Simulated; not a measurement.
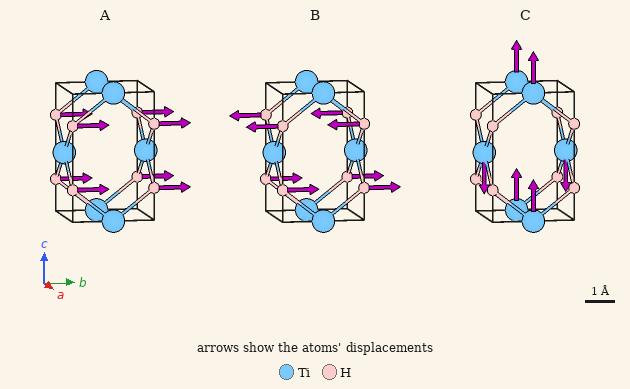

Modes of solid TiH, space group P4₂/mmc (No. 131), at the zone centre (one member of each degenerate set). Displacements are drawn as purple arrows; their common scale and sign are arbitrary. The picture is a ball-and-stick view of the cell of the calculation, seen slightly off an axis.

The calculation used an electronic-structure code, DFT PBE, scalar-relativistic, plane waves, PAW.

The frequencies depend somewhat on the k-mesh and the smearing.

Question: Which are infrared-active and which Raman-active?

Answer: A is E_u, infrared-active by symmetry (1262 cm⁻¹). B is E_g, Raman-active by symmetry (1294 cm⁻¹). C is B₂u, silent by symmetry (neither infrared- nor Raman-active) (255 cm⁻¹). The crystal has a centre of inversion, so no mode is both. In a metal the free carriers screen the infrared response.

Time and hardware: the PBE phonon run behind this took 2 min (wall time) on one thread of Intel Xeon Platinum 8488C (Sapphire Rapids), with a peak memory of 1.4 GiB. The host was shared, so the time is rough. The program was a development build.
